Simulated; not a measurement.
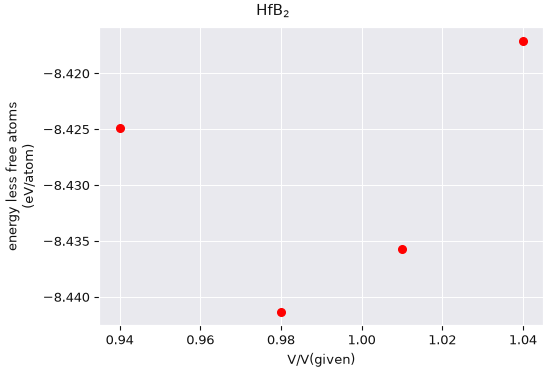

The picture above shows the energy less free atoms against V/V(given) for HfB₂, space group P6/mmm (No. 191).

Starting cell:
```
CELL_PARAMETERS angstrom
3.14000 0.00000 0.00000
-1.57000 2.71930 0.00000
0.00000 0.00000 3.48000
ATOMIC_POSITIONS crystal
Hf 0.00000 0.00000 0.00000
B 0.33333 0.66667 0.50000
B 0.66667 0.33333 0.50000
```

Calculation: periodic Kohn-Sham DFT of a crystal at fixed atoms, scaled to the stated factor times the given cell; pressure positive in compression, energy less spherical unpolarised free atoms. Level: PBEsol.

- method: all-electron LAPW
- relativity: scalar
- k mesh: 13×13×11
- occupations: Fermi–Dirac
- smearing width: 0.05 eV
- basis error target: 0.5 (meV/atom)
- nucleus: Gaussian

V(given) is 9.90 Å³/atom.

From this curve and the settings, what does the calculation give for the pressure at the same points?

The pressure falls from 12.8 GPa at V/V(given) 0.94 to −13.2 GPa at 1.04, and changes sign near 0.98.

```json
{"V/V(given)": "0.94", "pressure (GPa)": "12.8"}
{"V/V(given)": "0.98", "pressure (GPa)": "0.8"}
{"V/V(given)": "1.01", "pressure (GPa)": "-6.7"}
{"V/V(given)": "1.04", "pressure (GPa)": "-13.2"}
```

Note: no spin-orbit coupling on heavy atoms; the atomic fractions, and in a volume scan the shape, are frozen while scaling, which makes layered, chain and framework solids too stiff.

Time and hardware: 4 timed runs behind this (inputs of 3 atoms) took 18 to 19 s of wall time each, on one thread of Intel Xeon 6975P-C (Granite Rapids). Launch command: `dft run input.yaml --threads 1 --pin off --max-ram 6144MiB --backend cpu --events-out ev --progress --plain --runs-dir out`. The hosts were shared, so the times are rough. The program was a development build.
